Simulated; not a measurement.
**Ti$_{2}$O: band-structure calculation**

System: Ti$_{2}$O (P-3m1, 3 atoms in the cell).
Method: DFT PBE, scalar-relativistic, plane waves, PAW, no spin polarisation.

The structure derives from an entry of the Crystallography Open Database. Figures and captions count atoms from 1; the log counts them from 0 in places.

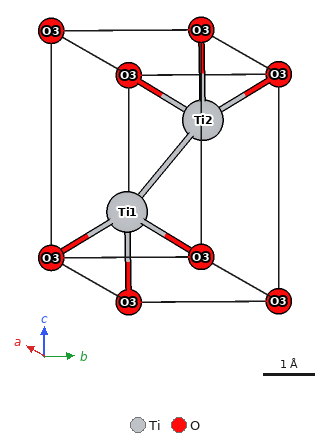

Fig. 1: The input geometry (ball-and-stick view of the cell of the calculation, seen at an oblique angle; atoms are numbered from 1 in the order of the input).

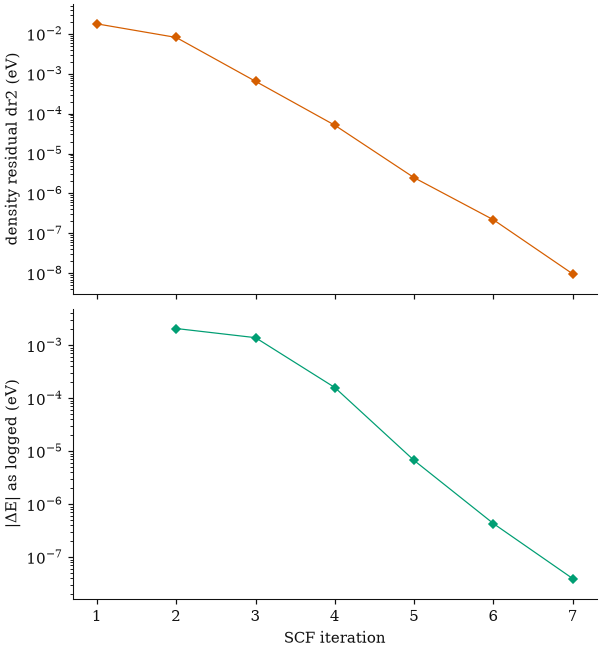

Fig. 2: Convergence of the self-consistent field: density residual dr2 and size of the energy change against the SCF iteration. The residual falls at every step.

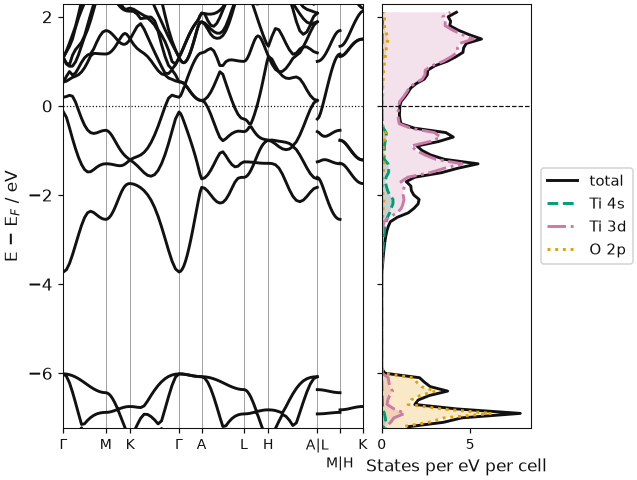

Fig. 3: Band structure along Γ–M–K–Γ–A–L–H–A|L–M|H–K and density of states (projected on Löwdin-orthogonalised atomic shells), with energies from the Fermi level. Bands cross the Fermi level: a metal at this level of theory.

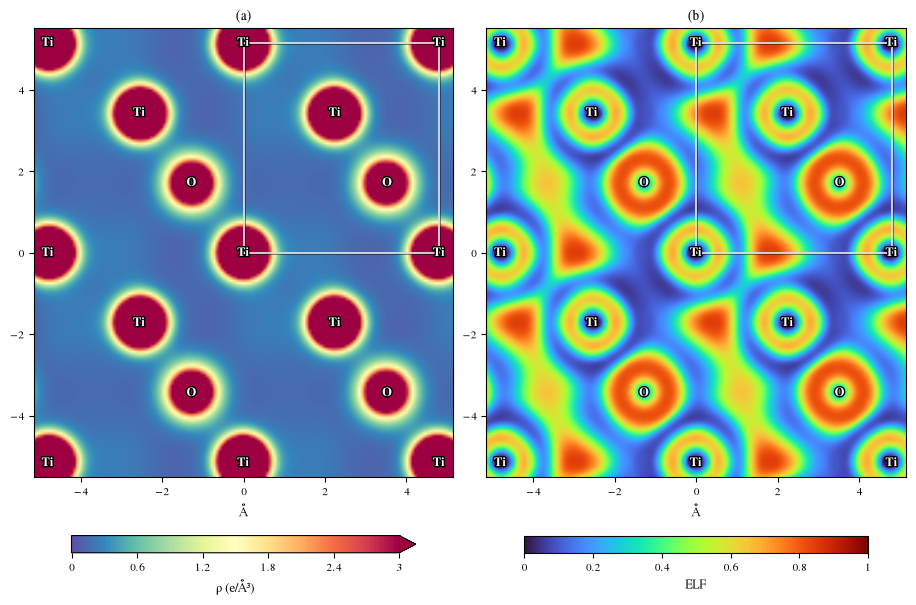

Fig. 4: (a) valence electron density; (b) electron localisation function on the (110) plane of the conventional cell. Ti–O (2.14 Å): ρ is about 0.42 e/Å³ halfway; the ELF is about 0.10 at the midpoint; no shared pair; the contact is polar. Ti–Ti (2.83 Å): ρ at the midpoint is about 0.23 e/Å³; the ELF is about 0.30 at the midpoint; no localised pair between them. Away from the nuclei the density in this plane falls to 0.12 e/Å³ at its lowest.The strong features right at Ti lie inside the PAW spheres (semicore, d or f shells) and say nothing about bonding. In a PAW calculation such maps are meaningful between the atoms, not at the nuclei.

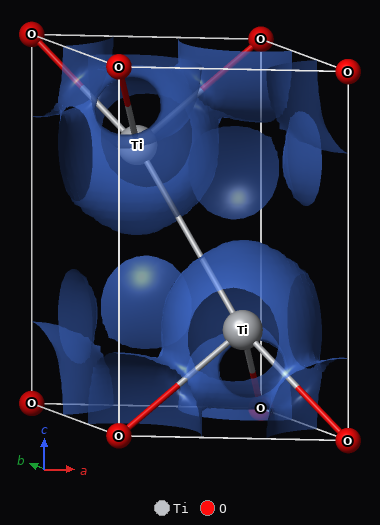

Fig. 5: Isosurface of the valence charge density (pseudo) at 0.3 e/Å³ (blue), seen slightly off an axis. Sticks mark near contacts. The outline is the cell set on symmetry axes. At this value the density is joined into sheets; it holds about 85 % of the electrons treated as valence (semicore included). It is pinched off along the Ti–Ti (2.83 Å) contacts. On the grid the lowest density along these lines, outside the cores, is 0.42 e/Å³ (Ti–O, 2.14 Å) and 0.23 e/Å³ (Ti–Ti, 2.83 Å).

These pictures come from the run below.

**Input**
```yaml
crystal:
  lattice:
    - [2.9789705361, 0.0, 0.0]
    - [-1.489485268, 2.5798641614, 0.0]
    - [0.0, 0.0, 4.8053027754]
  atoms:
    - { symbol: Ti, position: [0.6666666667, 0.3333333333, 0.2661701759] }
    - { symbol: Ti, position: [0.3333333333, 0.6666666667, 0.7338298241] }
    - { symbol: O, position: [0.0, 0.0, 0.0] }
basis:
  ecutwfc: 420
kpoints:
  mp_grid: { grid: [18, 18, 10] }
  band_path:
    path:
      - [[0.0, 0.0, 0.0], [0.5, 0.0, 0.0], [0.33333333, 0.33333333, 0.0], [0.0, 0.0, 0.0], [0.0, 0.0, 0.5], [0.5, 0.0, 0.5], [0.33333333, 0.33333333, 0.5], [0.0, 0.0, 0.5]]
      - [[0.5, 0.0, 0.5], [0.5, 0.0, 0.0]]
      - [[0.33333333, 0.33333333, 0.5], [0.33333333, 0.33333333, 0.0]]
    npoints: 14
hamiltonian:
  xc: pbe
scf:
  occupations: { method: gaussian, width: 0.1 }
  n_extra_bands: 7
output:
  forces: true
  stress: true
  eigenvalues: true
  populations: true
  dos: { projected: true, de: 0.02, nscf_kmesh: { grid: [27, 27, 15] } }
  bader: true
  write_density: true
  write_potential: true
  elf: true
  volumetric_format: npy
```

Command:
```bash
dft run input.yaml --threads 1 --pin off --max-ram 2560MiB --backend cpu --events-out ev --progress --plain --runs-dir out
```

**What the program printed**
```
scf.n_extra_bands = 7 over 15 filled bands (N_el = 30.0): the run solves 22 bands
Engine: dft, x86_64-unknown-linux-gnu
Pseudopotentials: kind: paw
Pseudopotential: Ti, paw, valence charge 12, recommended cutoff 420 eV (normal), Ti.paw
Pseudopotential: O, paw, valence charge 6, recommended cutoff 420 eV (normal), O.paw
Functional definition: PBE
  parameter kappa = 0.804
  parameter beta = 0.06672455060314922
  exchange = pbe_x(kappa = kappa, mu = beta*pi^2/3)
  correlation = pbe_c(beta = beta)
Crystal: 3 atoms, lattice volume = 36.930 Å³
Basis set: ecut = 420 eV, 701 PW (Γ), exchange–correlation on 40×40×72 points (8 copies of the dense FFT grid, shifted against one another)
Bands: 22, of which v1, the nominal top of the filled ones, is band 15 counted from 1 (14 counted from 0)
Symmetry: 12 space group operations
Space group: P-3m1 (ITA 164), of the structure as read, at distance tolerance 3.3e-5 Å
k-points: 330 of 3240
Non-local potential: Ti, projectors of the file, l = 0: 3, l = 1: 2, l = 2: 3, l = 3: 1
Non-local potential: O, projectors of the file, l = 0: 2, l = 1: 2, l = 2: 1
PAW form: soft (Blöchl's): semilocal exchange-correlation on the pseudo side does not see the compensation charge
PAW one-centre angular grid: Ti, 590 points (default); XC on 64 Gauss nodes
PAW one-centre angular grid: O, 110 points (default); XC on 64 Gauss nodes
Initial density: superposition of atomic densities (neutral atoms: chi_scale 0, normalization atom), corrected by the library's trained network
Initial wavefunctions: pseudopotential atomic-orbital guess
Functional: x = pbe(κ = 0.804, μ = 0.2195149727645171), c = pbe(β = 0.06672455060314922)
SCF iter   1: F=—  HF=-5569.710373 eV  |F-HF|=—  |Δ(HF+E_count)|=         —  Δρ=7.14e-3  dr2=1.77e-2  ethr=1.77e-3  ⟨swp⟩=4.3  Hψ=29694  notcnv=0
preconditioner: auto → Kerker (q_TF=auto, 2.635 Å⁻¹)  [metal: Δε(μ)=0.010 eV  Ē_g=8.597 eV  σ=0.100 eV  W_gap=0.06  n_scr=10 (ndim 8)  ℏωp=22.9 eV  f_vac=0.000  D(μ)=1.10/eV (n_scr^D=2)]
SCF iter   2: F=—  HF=-5569.708306 eV  |F-HF|=—  |Δ(HF+E_count)|=   2.07e-3  Δρ=4.16e-3  dr2=8.08e-3  ethr=5.90e-5  ⟨swp⟩=1.0  Hψ=9900  notcnv=0  defer=1
SCF iter   3: F=—  HF=-5569.706914 eV  |F-HF|=—  |Δ(HF+E_count)|=   1.39e-3  Δρ=7.61e-4  dr2=6.44e-4  ethr=2.69e-5  ⟨swp⟩=2.0  Hψ=7802  notcnv=0  defer=1
SCF iter   4: F=—  HF=-5569.706755 eV  |F-HF|=—  |Δ(HF+E_count)|=   1.59e-4  Δρ=2.72e-4  dr2=5.11e-5  ethr=2.15e-6  ⟨swp⟩=2.0  Hψ=8450  notcnv=0  defer=1
SCF iter   5: F=—  HF=-5569.706761 eV  |F-HF|=—  |Δ(HF+E_count)|=   6.67e-6  Δρ=8.37e-5  dr2=2.48e-6  ethr=1.70e-7  ⟨swp⟩=2.0  Hψ=8526  notcnv=0  defer=1
SCF iter   6: F=—  HF=-5569.706761 eV  |F-HF|=—  |Δ(HF+E_count)|=   4.29e-7  Δρ=2.46e-5  dr2=2.19e-7  ethr=8.27e-9  ⟨swp⟩=2.4  Hψ=11142  notcnv=0  defer=1
SCF iter   7: F=-5569.706761 eV  HF=-5569.706761 eV  |F-HF|=4.31e-9  |Δ(HF+E_count)|=   3.92e-8  Δρ=6.50e-6  dr2=9.64e-9  ethr=3.33e-10  ⟨swp⟩=9.9  Hψ=41592  notcnv=0
SCF 1 converged in 7 iterations: F = -5569.706761 eV  dr2 = 9.64e-9
  greatest PAW one-centre occupation: 0.999 electrons in one spin orbital (limit 2), on the Ti atom at site 1 (counted from 0), in its partial waves of l = 0
NSCF: frozen V_eff on 129 k-points
NSCF: frozen V_eff on 1027 k-points
SCF converged after 7 iterations
Free energy (F): -5569.706761 eV
Harris-Foulkes:  -5569.706761 eV  (|F-HF|=4.31e-9)
Internal energy: -5569.701274 eV  (E = F + TS)
E sigma→0 (E₀):  -5569.704017 eV
Entropy (-TS):   -0.005487 eV (-1.829 meV/atom)
Fermi energy:    15.086697 eV
--- Per-component energies (eV) ---
  E_band       = -268.791642
  E_kinetic    = 722.442354
  E_local      = -1780.999636  (includes V_loc(G=0)·N_el)
  E_nonlocal   = 63.048746
  E_hartree    = 721.857569
  E_xc         = -270.340985
  E_vxc        = -340.355313  (∫ρ·V_xc dr)
  E_paw        = -2252.890503  (= ΣΔE_a)
  E_vpaw       = -376.643742  (= ΣTr[D̂ρ^β])
  E_aug_tail   = 0.002657  (compensation charges beyond the density's cutoff)
  E_ewald      = -2772.821476
  E_smearing   = -0.005487  (= −TS)
  E_closure    = -0.000000  (closes the sum)
  Σ components = -5569.706761   (vs F -5569.706761, Δ=0.00e0)
--- Forces (eV/Å), atoms counted from 1 ---
  atom   1  Ti    -0.00000000     0.00000000     0.00177346
  atom   2  Ti     0.00000000    -0.00000000    -0.00177346
  atom   3  O      0.00000000     0.00000000     0.00000000
  max |Σ_I F_I| component: 2.31e-18 eV/Å
--- Stress (GPa, compression-positive) ---
       -0.027030      -0.000000      -0.000000
        0.000000      -0.027030      -0.000000
       -0.000000      -0.000000       0.001170
  P = ⅓ Tr σ = -0.0176 GPa (-0.176 kbar)
--- Band table (eV; the first three rows and the last of 330) ---
  k-point 0: bands = ["-42.1467", "-42.0290", "-18.7757", "-18.1679", "-18.1679", "-18.0872", "-18.0872", "-18.0809", "-5.9946", "7.4833", "9.0730", "9.0730", "11.3597", "14.9482", "15.2810", "15.6258", "15.6258", "16.1628", "16.1628", "16.1780", "16.1780", "18.9262"]
  k-point 1: bands = ["-42.1442", "-42.0315", "-18.7596", "-18.1665", "-18.1665", "-18.0987", "-18.0886", "-18.0886", "-5.9896", "7.4382", "9.0666", "9.0666", "11.4805", "14.7578", "15.4731", "15.5953", "15.5953", "16.0548", "16.0548", "16.3949", "16.3949", "18.8417"]
  k-point 2: bands = ["-42.1370", "-42.0388", "-18.7129", "-18.1627", "-18.1627", "-18.1503", "-18.0925", "-18.0925", "-5.9763", "7.3272", "9.0506", "9.0506", "11.8133", "14.4681", "15.4761", "15.4761", "15.7550", "16.1633", "16.1633", "16.6309", "16.6309", "18.6016"]
  k-point 329: bands = ["-42.0146", "-42.0146", "-18.5656", "-18.5656", "-18.4731", "-18.4728", "-18.1708", "-18.1708", "-5.5145", "7.5350", "7.5350", "8.2661", "13.7977", "14.3144", "14.3144", "16.1974", "16.1974", "16.4243", "17.7998", "17.7998", "18.0795", "18.4125"]
--- Löwdin populations: 3 sites ---
  site symbol       q [e]
     0     Ti     11.5153
     1     Ti     11.5153
     2      O      6.7165
  spilling = 0.008432 (of n_electrons = 30.000000)
--- Bader charges: 3 sites ---
  site symbol  charge [e]  shift [e]
     0     Ti      0.7152     0.0003
     1     Ti      0.7152     0.0003
     2      O     -1.4304     0.0005
  estimated error of the sums over rays = 7.7e-4 e
```

**File populations.tsv**
```
# site	symbol	l	j	q
# orbitals = lowdin
# n_electrons = 30.000000
# spilling = 0.008432
0	Ti	0_3S	-	1.922422
0	Ti	0_4S	-	0.706868
0	Ti	1_3P	-	5.990139
0	Ti	2_3D	-	2.895823
1	Ti	0_3S	-	1.922422
1	Ti	0_4S	-	0.706868
1	Ti	1_3P	-	5.990139
1	Ti	2_3D	-	2.895823
2	O	0_2S	-	1.748457
2	O	1_2P	-	4.968083
```

**Key numbers**

```json
{"quantity": "outcome", "value": "converged"}
{"quantity": "space group (tolerance 0.01 Å)", "value": "P-3m1 (164)"}
{"quantity": "electrons treated", "value": "30"}
{"quantity": "free energy", "value": "−5569.7068 eV"}
{"quantity": "Fermi energy", "value": "15.087 eV"}
{"quantity": "gap on the k-point mesh", "value": "none (metallic)"}
{"quantity": "pressure", "value": "−0.02 GPa"}
{"quantity": "largest force (length of the vector)", "value": "0.002 eV/Å"}
{"quantity": "hardware", "value": "1 thread of AMD EPYC (Zen 3), 32 GiB of memory available, shared host"}
{"quantity": "wall time", "value": "64 s"}
{"quantity": "peak memory", "value": "0.76 GiB"}
```
